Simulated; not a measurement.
A series of calculations on TiAl2

Part 1: Vibrations

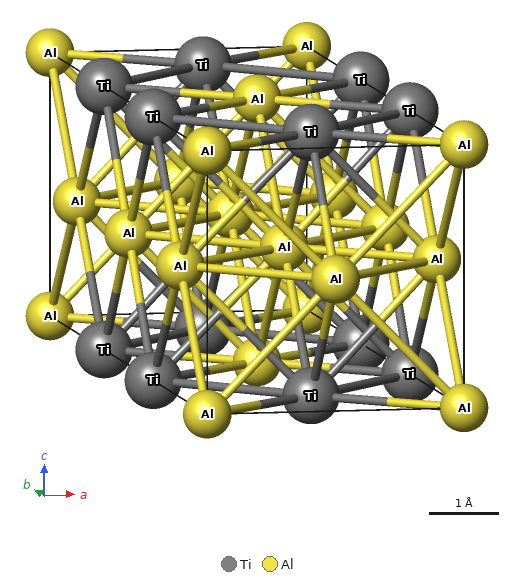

Phonons of solid TiAl2 relaxed at 6 GPa, space group Cmmm (No. 65), at the zone centre. Style: ball-and-stick. Shown: the conventional cell (2 times the calculation's cell), slightly off an axis. Lengths and directions refer to the drawn axes.

All numbers below come from an electronic-structure code, DFT LDA, scalar-relativistic, plane waves, PAW. Set-up: plane-wave cutoff 420 eV; k-point mesh 10 × 10 × 10; occupations fermi dirac; smearing width 0.15 eV; target pressure 6 GPa; no spin polarisation.

The frequencies depend somewhat on the k-mesh and the smearing.

**List the optical modes.**

The calculation's cell holds 6 atoms, so there are 15 optical modes, in 15 levels. The optical modes span 2B₁g + 2B₃g + 3B₁u + 3B₃u + 2A_g + 3B₂u. No level is unstable.

| level | symmetry | frequency (cm⁻¹) | activity |
| --- | --- | --- | --- |
| 1 | B₁g | 238 | Raman-active |
| 2 | B₃g | 252 | Raman-active |
| 3 | B₁u | 257 | infrared-active |
| 4 | B₃u | 263 | infrared-active |
| 5 | A_g | 265 | Raman-active |
| 6 | B₂u | 280 | infrared-active |
| 7 | B₃u | 307 | infrared-active |
| 8 | B₂u | 313 | infrared-active |
| 9 | B₁u | 334 | infrared-active |
| 10 | A_g | 337 | Raman-active |
| 11 | B₃g | 343 | Raman-active |
| 12 | B₂u | 360 | infrared-active |
| 13 | B₁g | 370 | Raman-active |
| 14 | B₃u | 388 | infrared-active |
| 15 | B₁u | 389 | infrared-active |

In this calculation the crystal has no gap, so free carriers would screen its infrared response.

The modes drawn as arrows, 6 of the levels:

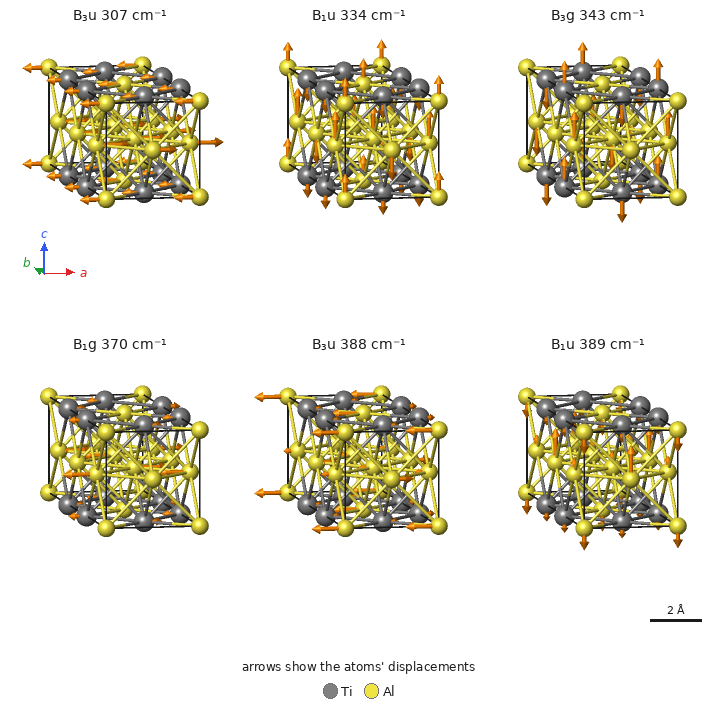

Part 2: Vibrations

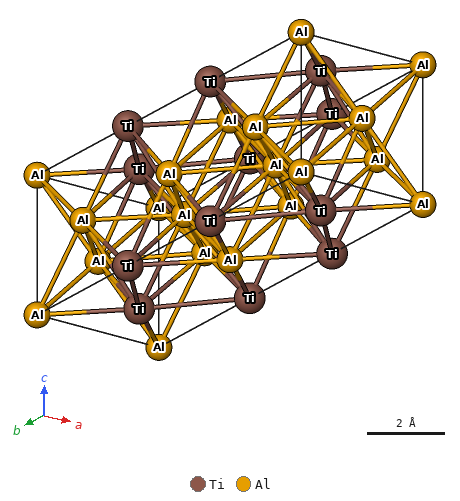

Phonons of solid TiAl₂ at 1.02 times its rest volume, at the zone centre. Style: ball-and-stick. Shown: the conventional cell (2 times the calculation's cell), from a free direction. Lengths and directions refer to the drawn axes.

Method: DFT LDA, scalar-relativistic, plane waves, PAW.

Input
```yaml
crystal:
  lattice:
    - [1.9479376416, -6.0170622277, 0.0]
    - [1.9479376416, 6.0170622277, 0.0]
    - [0.0, 0.0, 3.9531692929]
  atoms:
    - { symbol: Ti, position: [0.6559494915, 0.3440505085, 0.0] }
    - { symbol: Ti, position: [0.3440505085, 0.6559494915, 0.0] }
    - { symbol: Al, position: [0.0, 0.0, 0.0] }
    - { symbol: Al, position: [0.8267241572, 0.1732758428, 0.5] }
    - { symbol: Al, position: [0.1732758428, 0.8267241572, 0.5] }
    - { symbol: Al, position: [0.5, 0.5, 0.5] }
basis:
  ecutwfc: 420
kpoints:
  mp_grid: { grid: [10, 10, 10] }
hamiltonian:
  xc: lda
scf:
  occupations: { method: fermi_dirac, width: 0.15 }
output:
  eigenvalues: true
phonons:
  method: dfpt
  eigenvectors: true
```

Command:
```bash
dft run input.yaml --threads 2 --pin off --max-ram 6144MiB --backend cpu --events-out ev --progress --plain --runs-dir out
```

The frequencies depend somewhat on the k-mesh and the smearing.

Give the spectrum at this point.

The calculation's cell holds 6 atoms, so there are 15 optical modes, in 14 levels. No level is unstable.

| level | symmetry | frequency (cm⁻¹) | activity |
| --- | --- | --- | --- |
| 1 | B₁g | 217 | Raman-active |
| 2 | B₃g | 229 | Raman-active |
| 3 | B₁u | 233 | infrared-active |
| 4 | B₃u | 238 | infrared-active |
| 5 | A_g | 239 | Raman-active |
| 6 | B₂u | 254 | infrared-active |
| 7 | B₃u | 278 | infrared-active |
| 8 | B₂u | 286 | infrared-active |
| 9 | B₁u | 302 | infrared-active |
| 10 | A_g | 304 | Raman-active |
| 11 | B₃g | 310 | Raman-active |
| 12 | B₂u | 325 | infrared-active |
| 13 | B₁g | 335 | Raman-active |
| 14 | two close modes | 351 | not assigned |

In this calculation the crystal has no gap, so free carriers would screen its infrared response.

The modes drawn as arrows, 6 of the levels:

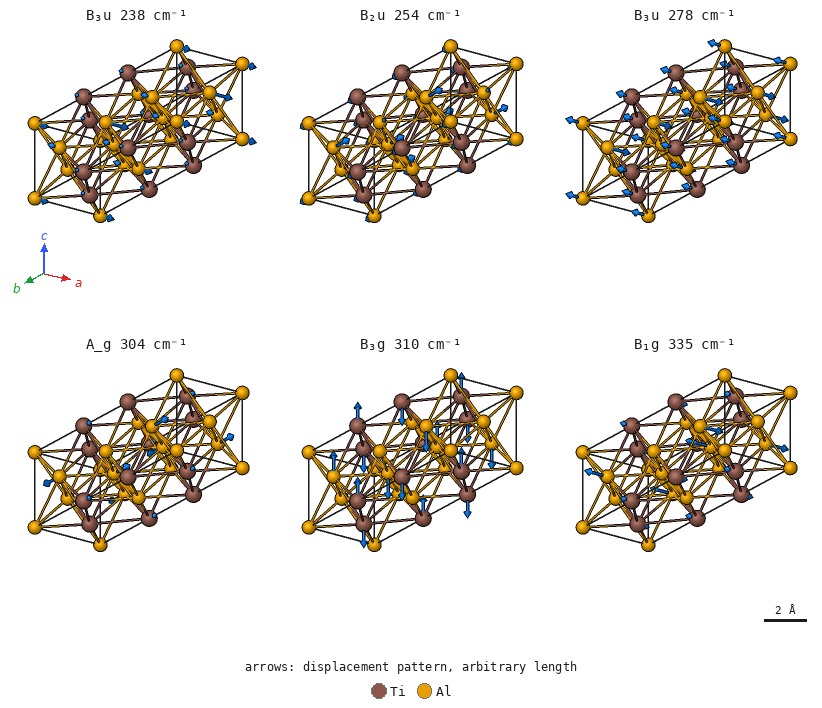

Part 3: One mode

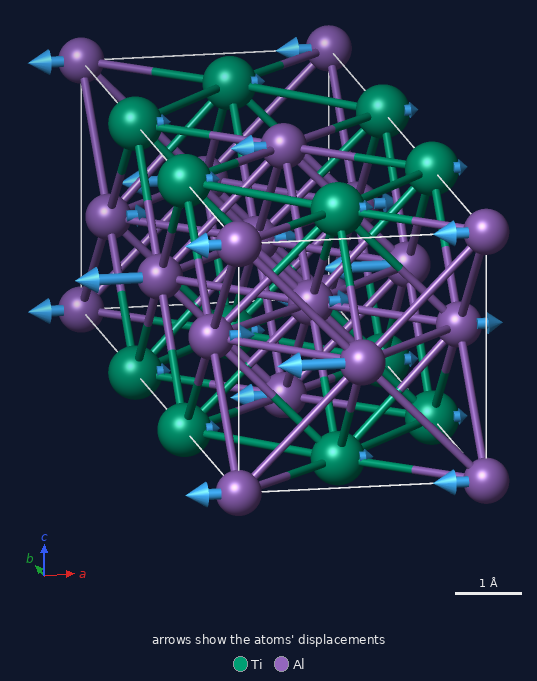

One vibrational mode of crystalline TiAl2 at the zone centre. The blue arrows give the relative displacements of the atoms. Style: ball-and-stick. Shown: the conventional cell (2 times the calculation's cell), slightly off an axis. Lengths and directions refer to the drawn axes.

Computed with an electronic-structure code, DFT LDA, scalar-relativistic, plane waves, PAW. Settings: plane-wave cutoff 420 eV; k-point mesh 10 × 10 × 10; occupations fermi dirac; smearing width 0.15 eV; no spin polarisation.

The frequencies depend somewhat on the k-mesh and the smearing.

Question: Give the symmetry, activity and frequency of this mode.

Answer: This is the B₃u mode at 246 cm⁻¹, optical level 4 of 14, counted from below, infrared-active by symmetry. The Al (2c) and Al (2a) sublattices move against the Al (4j) and Ti sublattices, along a; the kinetic energy is shared as Al 91 %, Ti 9 %. In this calculation the crystal has no gap, so free carriers would screen its infrared response.

Part 4: One mode

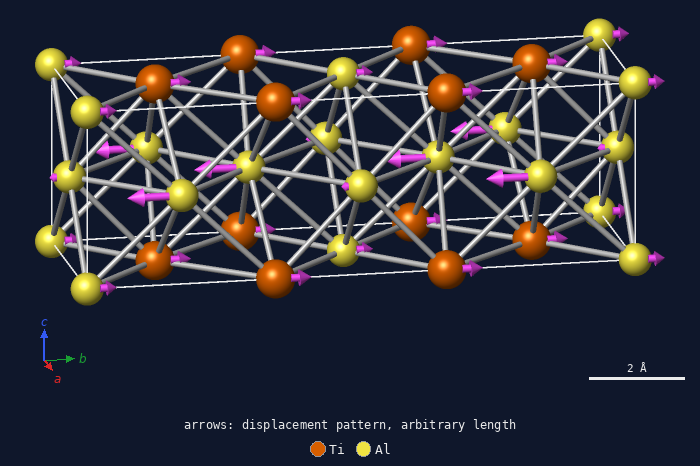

One vibrational mode of a crystal of TiAl2 at 0.98 times its rest volume at the zone centre. The pink arrows give the relative displacements of the atoms. A ball-and-stick model of the conventional cell (2 times the calculation's cell), seen slightly off an axis. Lengths and directions refer to the drawn axes.

Method: DFT LDA, scalar-relativistic, plane waves, PAW.

The input:
```yaml
crystal:
  lattice:
    - [1.9222622692, -5.9389918515, 0.0]
    - [1.9222622692, 5.9389918515, 0.0]
    - [0.0, 0.0, 3.8994692414]
  atoms:
    - { symbol: Ti, position: [0.6562682681, 0.3437317319, 0.0] }
    - { symbol: Ti, position: [0.3437317319, 0.6562682681, 0.0] }
    - { symbol: Al, position: [0.0, 0.0, 0.0] }
    - { symbol: Al, position: [0.8272679101, 0.1727320899, 0.5] }
    - { symbol: Al, position: [0.1727320899, 0.8272679101, 0.5] }
    - { symbol: Al, position: [0.5, 0.5, 0.5] }
basis:
  ecutwfc: 420
kpoints:
  mp_grid: { grid: [10, 10, 10] }
hamiltonian:
  xc: lda
scf:
  occupations: { method: fermi_dirac, width: 0.15 }
output:
  eigenvalues: true
phonons:
  method: dfpt
  eigenvectors: true
```

Run as
```bash
dft run input.yaml --threads 2 --pin off --max-ram 6144MiB --backend cpu --events-out ev --progress --plain --runs-dir out
```

The frequencies depend somewhat on the k-mesh and the smearing.

Question: Give the symmetry, activity and frequency of this mode.

Answer: This is the B₂u mode at 270 cm⁻¹, optical level 6 of 14, counted from below, infrared-active by symmetry. The Al (4j) and Al (2c) sublattices move against the Ti and Al (2a) sublattices, along b; the kinetic energy is shared as Al 71 %, Ti 29 %. In this calculation the crystal has no gap, so free carriers would screen its infrared response.

Time and hardware: 4 timed runs behind this (LDA phonon) took 2.6 to 5.6 min of wall time each, on 2 threads of Intel Xeon 6975P-C (Granite Rapids) or Intel Xeon Platinum 8259CL (Skylake/Cascade Lake). The hosts were shared, and the program was a development build.
